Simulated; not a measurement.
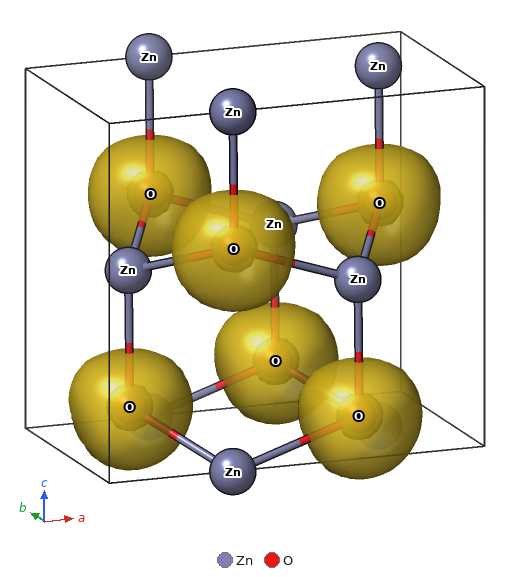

Figure 1: ZnO. Isosurface of the ELF at 0.65 (yellow), seen slightly off an axis. Core shells and regions of very low density are left out. Sticks mark near contacts.

Space group Cm; changed on purpose from its base cell (all Zn atoms moved -0.025 Å, as atom 1 towards its neighbour atom 4 (O) at 1.974 A); computed pressure about 5 GPa in this cell.

All numbers below come from DFT PBE, scalar-relativistic, plane waves, PAW.

Core electrons are frozen (PAW), and the valence fields are smoothed inside the atomic spheres.

Question: Identify the bonds, lone pairs and shells in this picture.

Answer: The surface consists of four regions wrapped around O (the valence shell of each), counted in one cell of 8 atoms. Regions shared between cells count once. Along the contacts the grid gives the following. Zn–O (1.95 Å): the ELF peaks at about 0.85 in the valence shell of O, 0.6 Å from its nucleus, and is about 0.25 at the midpoint (no localised pair shows between them). Zn–O (2.00 Å): the ELF peaks at about 0.85 in the valence shell of O, 0.6 Å from its nucleus, and is about 0.25 at the midpoint (no shared electron pair shows on this line).

Question: Does the calculation make it a metal, or give it a gap?

Answer: It is gapped, with a Kohn–Sham gap of 0.81 eV on the k-point mesh, an upper bound to the gap of this method.

The PBE single point behind this (4 atoms in its input) needed 48 s of wall time on one thread of Intel Xeon at 2.5 GHz (Skylake/Cascade Lake), with a peak memory of 0.53 GiB. Command: `dft run input.yaml --threads 1 --pin off --max-ram 2560MiB --backend cpu --events-out ev --progress --plain --runs-dir out`. The host was shared, and the program was a development build.
